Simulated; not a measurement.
Cs

```
Cs
1.0
     5.63915    0.00000    0.00000
    -2.81958    4.88365    0.00000
     0.00000    0.00000   18.76531
Cs
4
Direct
  0.66667 0.33333 0.75000
  0.00000 0.00000 0.50000
  0.33333 0.66667 0.25000
  0.00000 0.00000 0.00000
```

Space group P6₃/mmc; a structure from a database of computed crystals, not necessarily the ambient phase.

Method: Kohn-Sham DFT of a periodic cell, PBE, built-in PAW.

Predict the valence pseudo-density and electron localisation function between the atoms.

Answer. Cs–Cs (5.64 Å): ρ is about 0.01 e/Å³ halfway; the ELF is about 0.15 at the midpoint; no localised pair shows between them.

Metal or insulator at this level of theory?

Answer. It has no gap at the Fermi level at this level of theory.

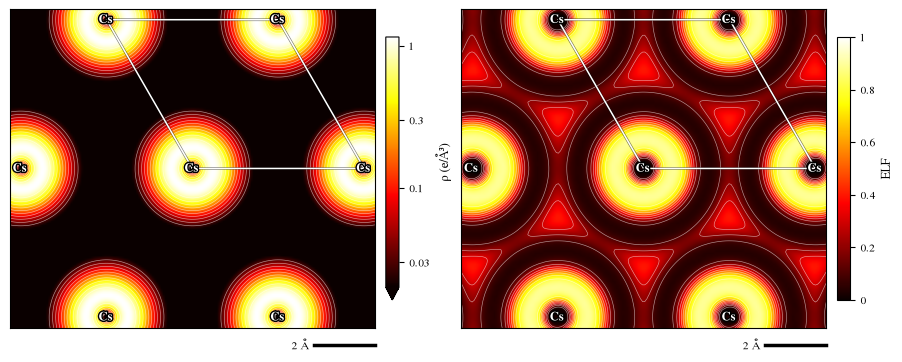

Computed valence pseudo-density and electron localisation function on the (001) plane of the conventional cell, in this order. 

Time and hardware: the PBE single point behind this (4 atoms in its input) took 6 s on 2 threads of Arm Neoverse V2, with a peak memory of 0.64 GiB. The host was shared, so the time is rough. The program was a development build.
